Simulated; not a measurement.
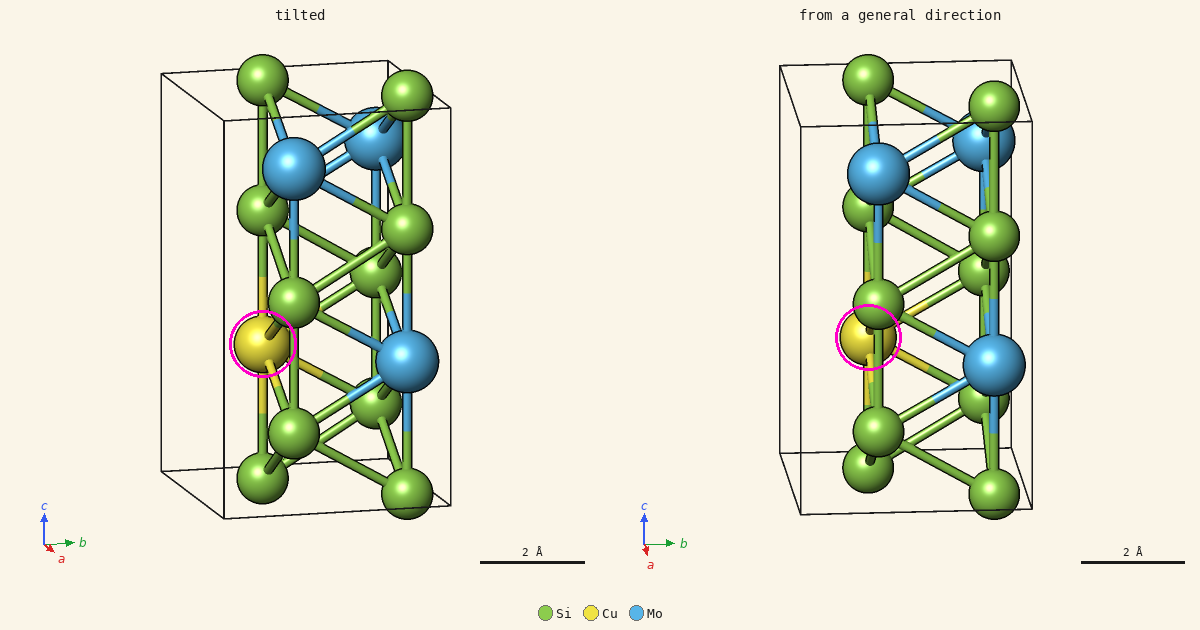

Structure drawing (ball-and-stick), viewed slightly off an axis and from a general direction. The supercell is outlined; an atom on or near a face, edge or corner is repeated at each equivalent position. The host is Si$_{2}$Mo, in a cell of 12 sites, and the cell is neutral. A ring marks the defect's site.

### Describe the defect.

Copper on a molybdenum site (a substitutional impurity). It is bonded to ten Si at about 2.6 Å. Some metal-metal contacts may not be counted.

The atoms were relaxed in the host's cell with DFT PBE, scalar-relativistic, plane waves, PAW.

The PBE relaxation behind this needed 14 s of wall time on 4 threads of Intel Xeon at 2.5 GHz (Skylake/Cascade Lake). Shared machine; development build.
